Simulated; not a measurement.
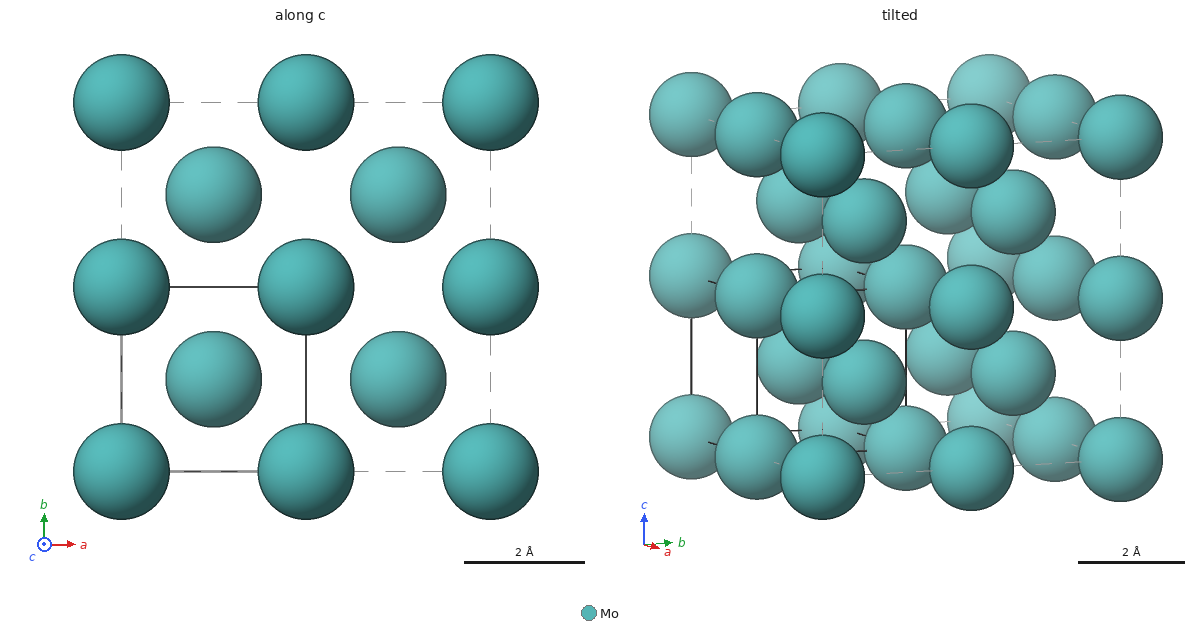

An orthographic spheres-only view of the structure, along the c axis and slightly off an axis. The picture spans 2×2×2 cells, one conventional unit cell being drawn with solid lines.

Mo, space group Im-3m (No. 229), a = 3.09 Å, b = 3.09 Å, c = 3.09 Å, α = 90.00°, β = 90.00°, γ = 90.00°.

Theory: DFT PBEsol, scalar-relativistic, plane waves, PAW. Numerical settings: plane waves up to 420 eV, k-points about 0.14 Å⁻¹ apart, Fermi-Dirac smearing of 0.15 eV, no spin polarisation.

> What does the calculation say: metal or gapped?

No gap: in this calculation bands cross the Fermi level.

> What is the computed pressure?

The computed pressure is 11.0 GPa (compressed: it would expand).

It goes back to a structure as deposited in the Crystallography Open Database. The cell was then strained or its atoms displaced on purpose. A calculation with the program used it as input.

At this level of theory the cell isn't at rest (compressed, at 11 GPa), so its distances can differ from those at equilibrium, the more so the softer the solid.

The PBEsol elastic-constant run behind this took 31 s of wall time on one thread of AMD EPYC 9R45 (Zen 5), with a peak memory of 0.55 GiB. Launch command: `dft run input.yaml --threads 1 --pin off --max-ram 3072MiB --backend cpu --events-out ev --progress --plain --runs-dir out`. The host was shared with other jobs. The program was a development build.
